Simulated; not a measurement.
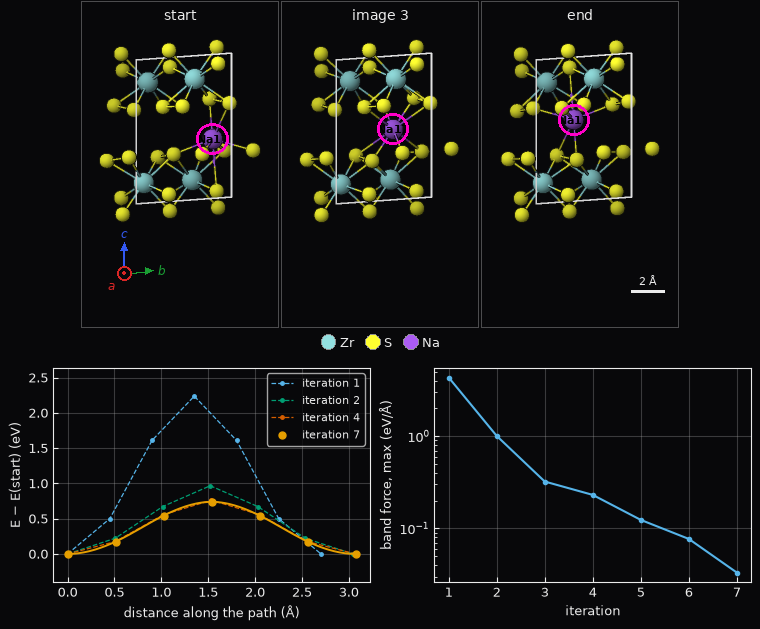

NEB run on a defect cell of composition NaZr₄S₁₂ (cell charge +1) (17 atoms in the cell). Images are numbered from 0 (start) to 6 (end). The plot follows the band through its iterations. Style: ball-and-stick. Shown: the simulation cell (origin moved), along the a axis. The moving atom is ringed, with any periodic copies. Bonds to atoms that aren't drawn are left out.

Computed with DFT PBE+D3(BJ), scalar-relativistic, plane waves, PAW.

Input file:
```yaml
crystal:
  lattice:
    - [-5.0855086177, 3.6094684657, -0.0218585681]
    - [-5.0855086177, -3.6094684657, -0.0218585681]
    - [-1.1283848425, 0.0, 8.8280334647]
  atoms:
    - { symbol: Zr, position: [0.7327872711, 0.9827960602, 0.6513495873] }
    - { symbol: Zr, position: [0.2399595145, 0.48999005, 0.6483587195] }
    - { symbol: Zr, position: [0.2659612212, 0.0262900496, 0.3489826381] }
    - { symbol: Zr, position: [0.7762629109, 0.5159890329, 0.3489700134] }
    - { symbol: S, position: [0.4214697814, 0.6715241451, 0.2038204068] }
    - { symbol: S, position: [0.9334458186, 0.1834837799, 0.1714699943] }
    - { symbol: S, position: [0.577893596, 0.2965691588, 0.8362268528] }
    - { symbol: S, position: [0.0465358318, 0.8279256467, 0.8362398704] }
    - { symbol: S, position: [0.5123682285, 0.2566316486, 0.4437140769] }
    - { symbol: S, position: [0.0066218323, 0.762379926, 0.4437045571] }
    - { symbol: S, position: [0.4968753848, 0.746883033, 0.5592640724] }
    - { symbol: S, position: [0.9961833908, 0.2462130685, 0.5600669145] }
    - { symbol: S, position: [0.3457673102, 0.1289394077, 0.8243437032] }
    - { symbol: S, position: [0.8789581935, 0.5957529509, 0.8243647944] }
    - { symbol: S, position: [0.6305881798, 0.8806026654, 0.1643430399] }
    - { symbol: S, position: [0.1393569345, 0.3893471182, 0.1646940081] }
    - { symbol: Na, position: [0.4537957578, 0.7038034295, 0.9229880493] }
total_charge: 1
basis:
  ecutwfc: 420
  xc_grid: 2
kpoints:
  mp_grid: { grid: [3, 3, 2], shift: [0.0, 0.0, 0.5] }
hamiltonian:
  xc: pbe
  dispersion: d3bj
scf:
  occupations: { method: gaussian, width: 0.02 }
output:
  forces: true
neb:
  images: 5
  f_tol: 0.05
  max_iterations: 70
  order_check: false
  final_atoms:
    - { symbol: Zr, position: [0.7340387788, 0.9737099504, 0.6510173619] }
    - { symbol: Zr, position: [0.2237370891, 0.4840109671, 0.6510299866] }
    - { symbol: Zr, position: [0.2672127289, 0.0172039398, 0.3486504127] }
    - { symbol: Zr, position: [0.7600404855, 0.51000995, 0.3516412805] }
    - { symbol: S, position: [0.422106404, 0.7034308412, 0.1637731472] }
    - { symbol: S, position: [0.9534641682, 0.1720743533, 0.1637601296] }
    - { symbol: S, position: [0.5785302186, 0.3284758549, 0.7961795932] }
    - { symbol: S, position: [0.0665541814, 0.8165162201, 0.8285300057] }
    - { symbol: S, position: [0.5031246152, 0.253116967, 0.4407359276] }
    - { symbol: S, position: [0.0038166092, 0.7537869315, 0.4399330855] }
    - { symbol: S, position: [0.4876317715, 0.7433683514, 0.5562859231] }
    - { symbol: S, position: [0.9933781677, 0.237620074, 0.5562954429] }
    - { symbol: S, position: [0.3694118202, 0.1193973346, 0.8356569601] }
    - { symbol: S, position: [0.8606430655, 0.6106528818, 0.8353059919] }
    - { symbol: S, position: [0.6542326898, 0.8710605923, 0.1756562968] }
    - { symbol: S, position: [0.1210418065, 0.4042470491, 0.1756352056] }
    - { symbol: Na, position: [0.5462042422, 0.2961965705, 1.0770119507] }
```

Run as
```bash
dft run input.yaml --threads 4 --pin off --max-ram 10240MiB --backend cpu --events-out ev --progress --plain --runs-dir out
```

How did the profile develop, and is the result final?

The run is converged, with reservations. The band converged in 7 iterations. The largest component of the band force went from 4.3 to 0.033 eV/Å. The climbing image converged on the top of the path. Its curvatures weren't checked. The first iteration put the highest image at 2.24 eV. The two ends have the same energy, and the highest point, image 3, lies 0.74 eV above the start.

Limits of the set-up: the periodic images lie only 6.2 Å apart, so the values are limited by the cell's size; the cell is charged, on a uniform background, and energies carry no finite-size correction.

Cost: 8 min on 4 threads of Intel(R) Xeon(R) Processor @ 2.50GHz (Skylake/Cascade Lake) (shared host), peak memory 1.9 GiB.
